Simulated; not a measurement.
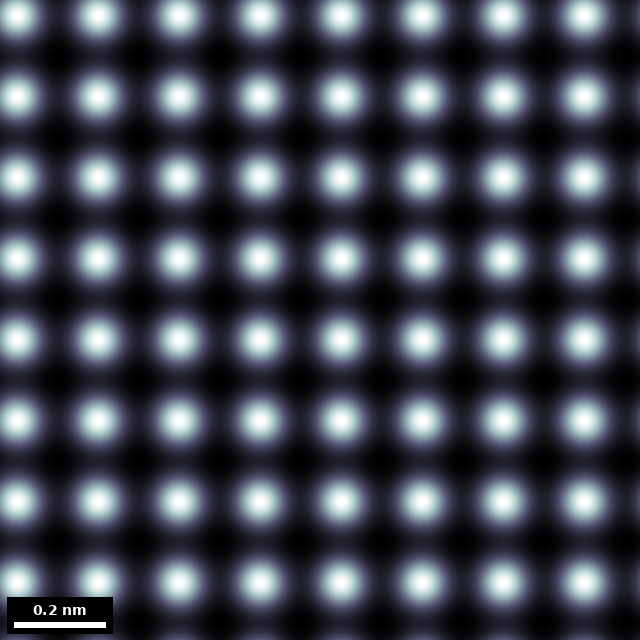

iDPC-like image of Fe (Fm-3m, No. 225) along [001]. Simulated as the projected potential of neutral atoms (B = 0.8 Å²) blurred by a 0.70 Å probe, the thin-sample limit of integrated differential phase contrast. Model: the geometry given to an electronic-structure calculation, possibly off equilibrium.

Interpret the image.

Answer. The columns repeat on a square net with a repeat of 1.77 Å (plane group p4mm). All columns are alike (Fe). The shortest distance between visible columns is 1.77 Å in projection. Along the beam the structure repeats every 3.54 Å (by the cell; the image doesn't show it).

The calculation behind this took 2.8 s of wall time on 2 threads of Arm Neoverse V1, with a peak memory of 0.27 GiB. The host was shared, so the time is rough. The program was a development build.
